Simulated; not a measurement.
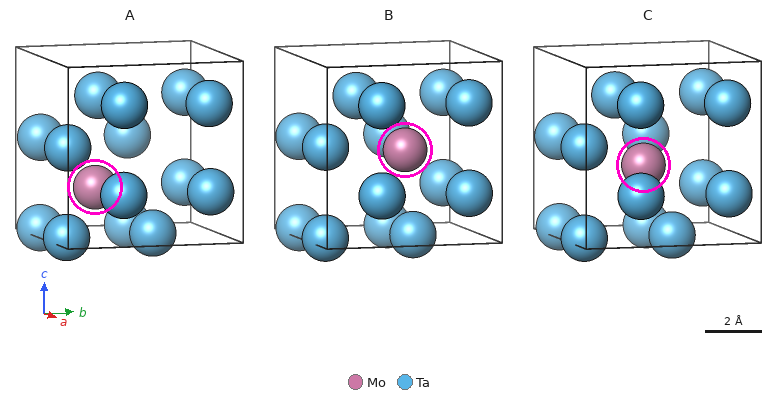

3 geometries from a converged minimum-energy path of a defect cell of composition Ta14Mo (15 atoms in the cell), shuffled. The picture is a spheres-only view of the simulation cell (origin moved), seen slightly off an axis. The moving atom is ringed, with any periodic copies.

Level of theory: DFT PBE, scalar-relativistic, plane waves, PAW. Set-up: plane-wave cutoff 420 eV; k-point mesh 4 × 4 × 4; Gaussian smearing 0.1 eV; 5 movable images; climbing image.

One of them is the converged climbing image. Which?

C. In order along the path, whose images run from 0 to 6: A (image 0, 0.00 eV), C (image 3, +1.11 eV), B (image 5, +0.42 eV). The Mo atom travels furthest, 3.06 Å from end to end, along [1 1 1], on a straight line. At the highest image its nearest neighbour (Ta) is 2.76 Å away, against 2.78 Å at the start, and the surrounding atoms stand up to 0.06 Å off the mean of their end positions.

Limits of the set-up: the periodic images lie only 6.6 Å apart, so the values are limited by the cell's size.

The run took 20 min on 4 threads of Arm Neoverse V2 (shared host), peak memory 4.3 GiB.
